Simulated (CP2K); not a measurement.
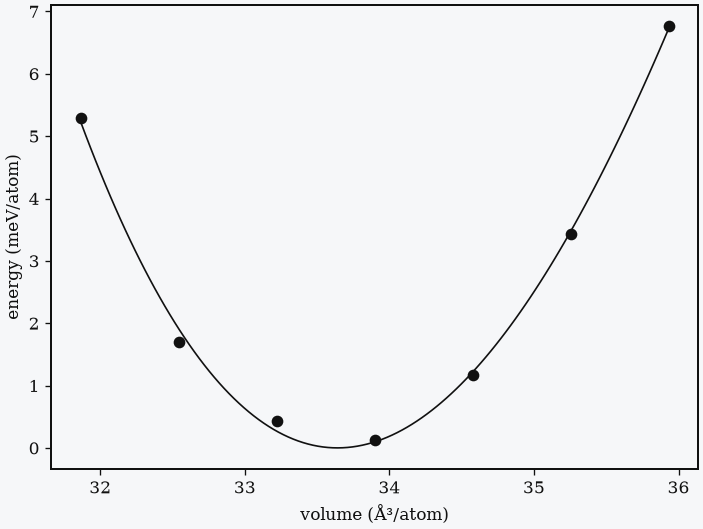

The plot gives the computed energy against volume.

Method: DFT in Gaussian orbitals with a plane-wave density, no spin polarisation; energies at scaled volumes of the given cell, shape and fractions fixed, counted from the fit's minimum, third-order Birch-Murnaghan fit (CP2K 2026.2). Level: PBEsol.

> For which of these solids was it computed?
A. NaI, Fm-3m (No. 225)
B. Ta₂C, P-3m1 (No. 164)
C. MgSi, P4/mmm (No. 123)

A, NaI: energy from 0.13 meV/atom to 6.77 meV/atom, V0 33.64 Å³/atom, B0 15.9 GPa. The others give: Ta₂C, energy from 0.83 meV/atom to 57.98 meV/atom, V0 13.61 Å³/atom, B0 290 GPa; MgSi, energy from 0.03 meV/atom to 12.17 meV/atom, V0 17.3 Å³/atom, B0 62.5 GPa.

For MgSi, limits of the calculation: the atomic fractions, and in a volume scan the shape, are frozen while scaling, which makes layered, chain and framework solids too stiff.

For Ta₂C, limits of the calculation: the atomic fractions, and in a volume scan the shape, are frozen while scaling, which makes layered, chain and framework solids too stiff.

Time and hardware: 3 timed runs behind this (PBEsol equation of state; inputs of 2 to 3 atoms) took 3.7 to 16 min of wall time each, on one thread of Arm Neoverse V2 or Intel Xeon Platinum 8488C (Sapphire Rapids). The hosts were shared with other jobs.
